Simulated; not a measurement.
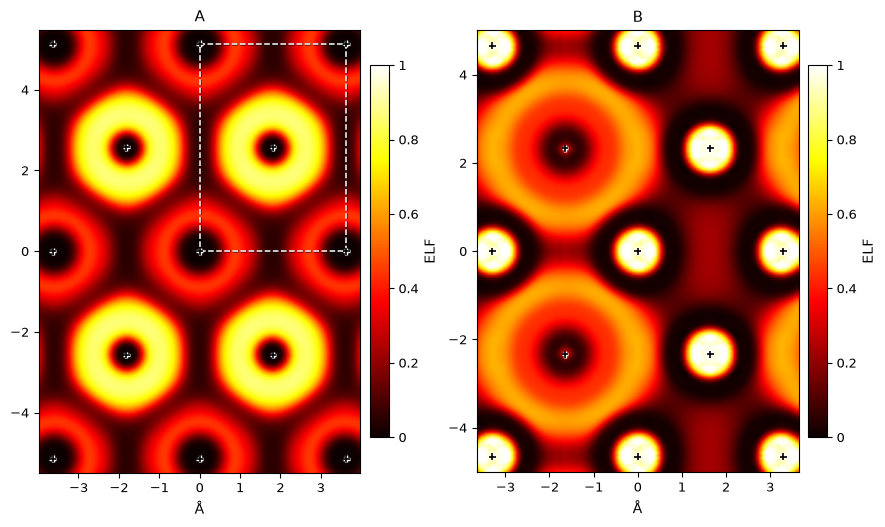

The electron localisation function of 2 systems, each on a plane through atoms (crosses mark nuclei in the plane).

Level of theory: DFT, r2SCAN, plane waves, PAW.

System 1: Li$_{3}$Bi, the (011) plane of the conventional cell. Space group Fm-3m; a cell that goes back to a database of computed crystals (as listed there, or changed since), not necessarily the ambient phase; started from the database structure prototype, which need not be the ambient phase; changed on purpose from its base cell (hydrostatic strain -1.6%).

System 2: PbS, the (11̄0) plane of the conventional cell. Space group Pm-3m; started from the CsCl prototype, which need not be the ambient phase.

```cif
data_structure
_symmetry_space_group_name_H-M 'P 1'
_symmetry_Int_Tables_number 1
_cell_length_a 3.6351
_cell_length_b 3.6351
_cell_length_c 3.6351
_cell_angle_alpha 90.000
_cell_angle_beta 90.000
_cell_angle_gamma 90.000
_cell_volume 48.04
loop_
_atom_site_label
_atom_site_type_symbol
_atom_site_fract_x
_atom_site_fract_y
_atom_site_fract_z
_atom_site_occupancy
Pb1 Pb 0.00000 0.00000 0.00000 1
S1 S 0.50000 0.50000 0.50000 1
```

Which map belongs to which system?

Answer. Panel A is system 2, PbS: the plane holds Pb and S. Pb–S (3.15 Å): the ELF peaks at about 0.85 in the valence shell of S, 0.8 Å from its nucleus, and drops to about 0.15 between the two atoms. Panel B is system 1, Li$_{3}$Bi: the plane holds Li and Bi. Li–Bi (2.85 Å): the ELF peaks at about 0.60 in the valence shell of Bi, 1.5 Å from its nucleus, and is about 0.60 at the midpoint.

Of two timed runs behind this (r2SCAN single point; inputs of 2 to 4 atoms), the shorter took 2.8 s of wall time and the longer 2.9 s, on 2 to 4 threads of Arm Neoverse N1 or Arm Neoverse V1. Launch command of the longer: `dft run input.yaml --threads 2 --pin off --max-ram 2211MiB --backend cpu --events-out ev --progress --plain --runs-dir out`. The hosts were shared, and the program was a development build.
